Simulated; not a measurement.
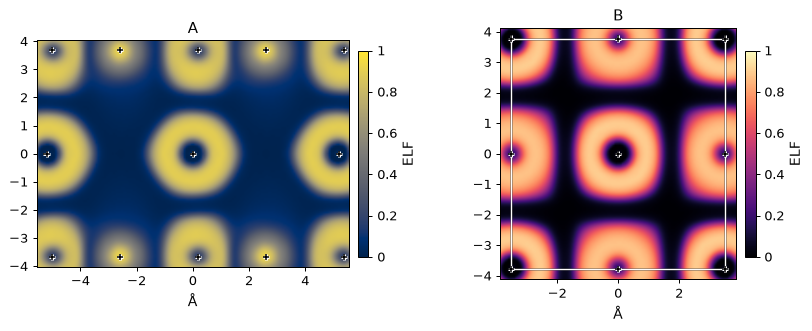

The ELF of 2 systems, each on a plane through atoms (crosses mark nuclei in the plane).

Computed with DFT LDA, scalar-relativistic, plane waves, PAW.

System 1: CsCl, the (110) plane of the conventional cell. Space group I4/mmm; changed on purpose from its base cell (strain +0.0750 x Voigt [1, 1, 0, 0, 0, 0], atoms carried along); computed pressure about −2 GPa in this cell.

```yaml
crystal:
  lattice:
    - [3.77325, -3.77325, 0.00000]
    - [3.77325, 3.77325, 0.00000]
    - [0.00000, 0.00000, 7.02000]
  atoms:
    - { symbol: Cs, position: [0.00000, 0.00000, 0.00000] }
    - { symbol: Cs, position: [0.50000, 0.50000, 0.50000] }
    - { symbol: Cl, position: [0.50000, 0.50000, 0.00000] }
    - { symbol: Cl, position: [0.00000, 0.00000, 0.50000] }
```

System 2: CsCdCl3, the (110) plane of the conventional cell. Space group P4mm; changed on purpose from its base cell (all Cl atoms moved +0.188 Å, as atom 3 along Cartesian [0 0 1]); not relaxed (largest force 0.8 eV/Å).

```
Cs Cd Cl
1.0
     5.20000    0.00000    0.00000
     0.00000    5.20000    0.00000
     0.00000    0.00000    5.20000
Cs Cd Cl
1 1 3
Direct
  0.00000 0.00000 0.00000
  0.50000 0.50000 0.50000
  0.00000 0.50000 0.53606
  0.50000 0.00000 0.53606
  0.50000 0.50000 0.03606
```

### Match each panel to its system.

Panel A is system 2, CsCdCl3: the plane holds Cs, Cd and Cl. Cd–Cl (2.41 Å): the ELF peaks at about 0.85 in the valence shell of Cl, 0.8 Å from its nucleus, and is about 0.25 at the midpoint (no shared electron pair shows on this line). Panel B is system 1, CsCl: the plane holds Cs and Cl. Cs–Cl (3.51 Å): the ELF is about 0.05 at the midpoint: a largely ionic contact.

Run times: of two timed runs behind this (LDA single point; inputs of 2 to 5 atoms), the shorter took 2.7 s of wall time and the longer 19 s, on one thread of Arm Neoverse V2. Launch command: `dft run input.yaml --threads 1 --pin off --max-ram 2560MiB --backend cpu --events-out ev --progress --plain --runs-dir out`. The hosts were shared with other jobs. The program was a development build.
